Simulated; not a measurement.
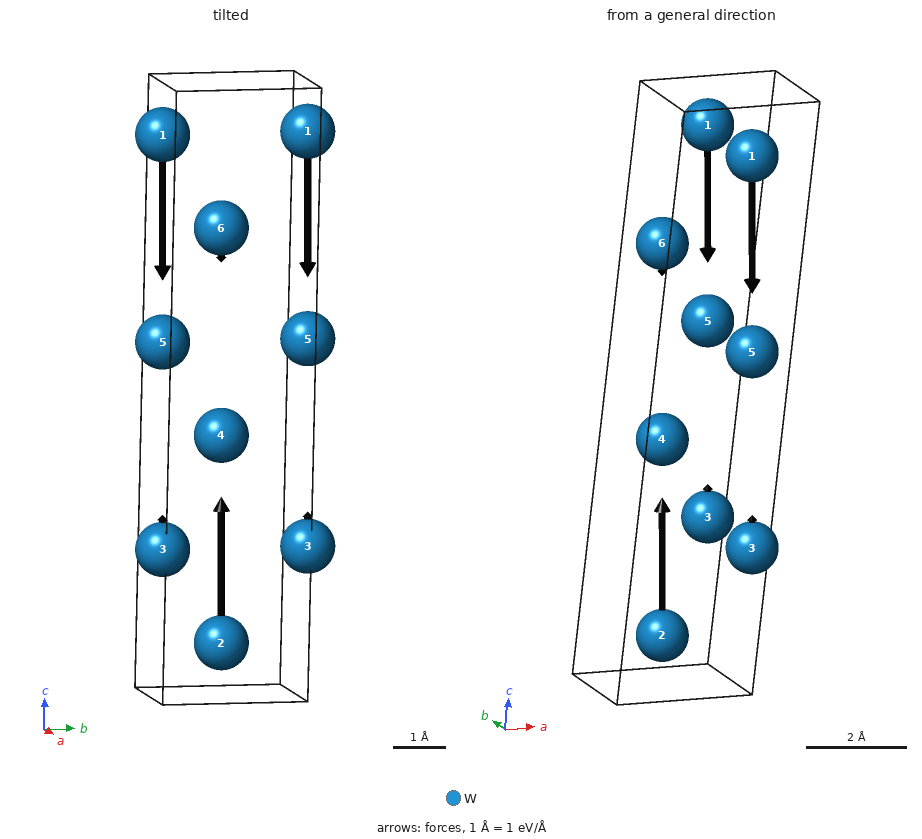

Structure drawing (spheres-only), viewed slightly off an axis and from a general direction. Thin lines show the simulation cell, with boundary atoms drawn in all their periodic places. The arrows are the computed forces on the atoms.

System: W. Run with an electronic-structure code, DFT PBEsol, scalar-relativistic, plane waves, PAW and these settings: plane waves to 420 eV, a 16×16×4 mesh of k-points, Gaussian smearing of 0.15 eV, no spin polarisation.

**Judging by the arrows, is the geometry relaxed?**

No. The atoms still feel forces of up to about 2.4 eV/Å, far above a usual threshold of 0.01 to 0.03 eV/Å.

**Which atom has the biggest force on it?**

W1 and W2, about 2.4 eV/Å.

Starting structure: a structure as deposited in the Crystallography Open Database. The cell was then strained or its atoms displaced on purpose. It was the input of a calculation with the program.

Cost: the PBEsol single point behind this (6 atoms in its input) took 34 s on 2 threads of Arm Neoverse V1, with a peak memory of 1.1 GiB. The host was shared, and the program was a development build.
